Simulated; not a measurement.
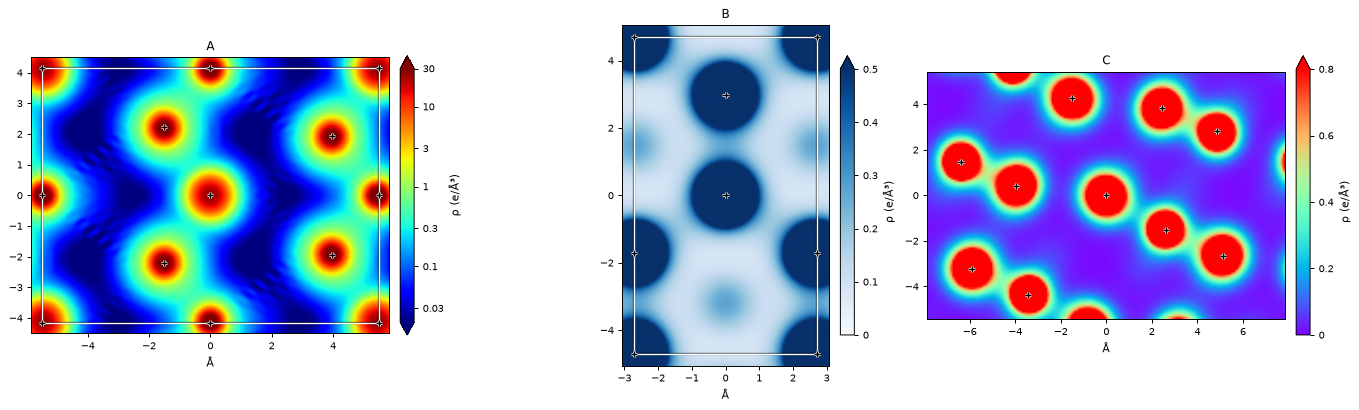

The valence pseudo-density of 3 systems, each on a plane through atoms (crosses mark nuclei in the plane).

These are results of an electronic-structure code, DFT r2SCAN, scalar-relativistic, plane waves, PAW, not measurements.

System 1: CdGa$_{2}$Se$_{4}$, the (110) plane of the conventional cell. Space group I-4; computed pressure about −2 GPa in this cell.

System 2: MnSn$_{2}$, the (110) plane of the conventional cell. Space group I4/mcm; not relaxed (largest force 0.3 eV/Å); spin-polarised.

```
Mn Sn
1.0
     6.64600    0.00000    0.00000
     0.00000    6.64600    0.00000
     0.00000    0.00000    5.42500
Mn Sn
4 8
Direct
  0.00000 0.00000 0.25000
  0.50000 0.50000 0.75000
  0.00000 0.00000 0.75000
  0.50000 0.50000 0.25000
  0.15900 0.65900 0.00000
  0.65900 0.15900 0.50000
  0.34100 0.15900 0.00000
  0.84100 0.65900 0.50000
  0.84100 0.34100 0.00000
  0.34100 0.84100 0.50000
  0.15900 0.34100 0.50000
  0.65900 0.84100 0.00000
```

System 3: Te$_{3}$As$_{2}$, the (010) plane of the conventional cell. Space group C2/m.

> Which map belongs to which system?

Panel A is system 1, CdGa$_{2}$Se$_{4}$: the plane holds Cd, Ga and Se. Ga–Se (2.46 Å): ρ at the midpoint is about 0.5 e/Å³. Panel B is system 2, MnSn$_{2}$: the plane holds Sn. Sn–Sn (2.99 Å): ρ is about 0.27 e/Å³ halfway. Panel C is system 3, Te$_{3}$As$_{2}$: the plane holds Te and As. Te–As (2.63 Å): the density is about 0.5 e/Å³ at the midpoint.

Wall times: r2SCAN single point (2 runs, 6 to 7 atoms), 3.7 to 9.2 min each on 1 to 2 threads; r2SCAN cell relaxation (10 atoms), 8.7 min on 2 threads. They ran on Arm Neoverse V1. Launch command of the longest: `dft run input.yaml --threads 2 --pin off --max-ram 5120MiB --backend cpu --events-out ev --progress --plain --runs-dir out`. Each time covers all that its run computed. The hosts were shared with other jobs. The program was a development build.
